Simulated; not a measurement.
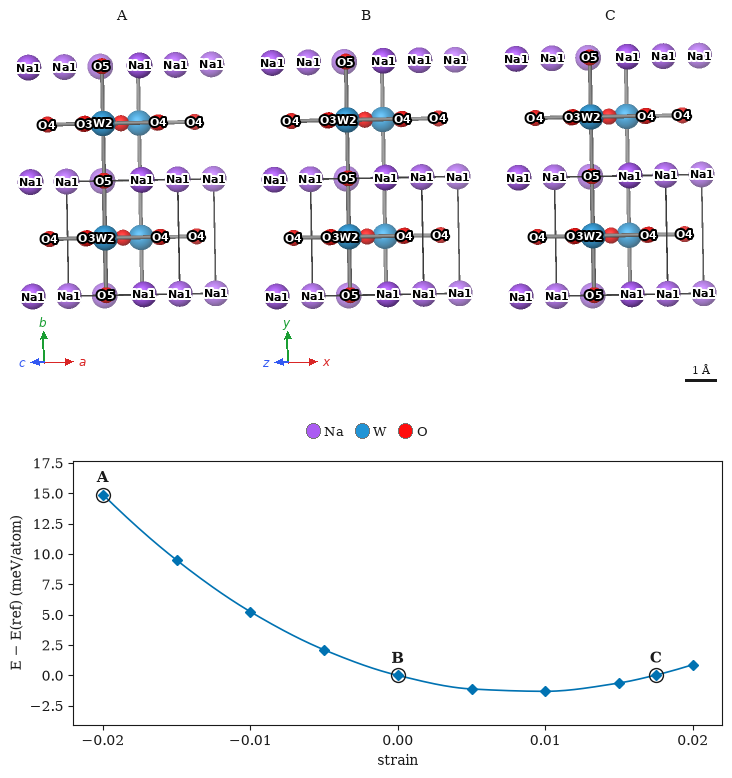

A crystal of NaWO₃ (Pm-3m): the cell is strained along y alone, with the atoms kept at their fractional coordinates. x, y and z are the Cartesian axes of the input. The lettered frames are marked on the plot. Style: ball-and-stick. Shown: the cell of the calculation, repeated 1 × 2 × 2 with one cell outlined, along the c axis, with a slight tilt.

Method: DFT PBEsol, scalar-relativistic, plane waves, PAW. Set-up: plane-wave cutoff 420 eV; k-point mesh 12 × 12 × 12; occupations gaussian; smearing width 0.15 eV; no spin polarisation. Energies (free energies at the smearing named) are counted from the cell as listed in its source, which wasn't relaxed.

Describe the profile.

Answer. Of the computed points the lowest is at the strain 0.01, −1.3 meV/atom. The unrelaxed reference is under a pressure of 4.5 GPa, which tilts the curve. The distortion takes the space group from Pm-3m to P4/mmm. At the strain −0.02 the cell of the drawing goes b 3.850 → 3.773 Å.

Limits of the set-up: an odd number of electrons was run without spin polarisation, which fails if the electron would localise.

Time and hardware: 10 of the runs behind this (PBEsol single point; inputs of 5 atoms) needed 9.7 to 16 s of wall time each (median 16 s), on one thread of Arm Neoverse V1. Launch command: `dft run input.yaml --threads 1 --pin off --max-ram 2560MiB --backend cpu --events-out ev --progress --plain --runs-dir out`. The hosts were shared with other jobs. The program was a development build.
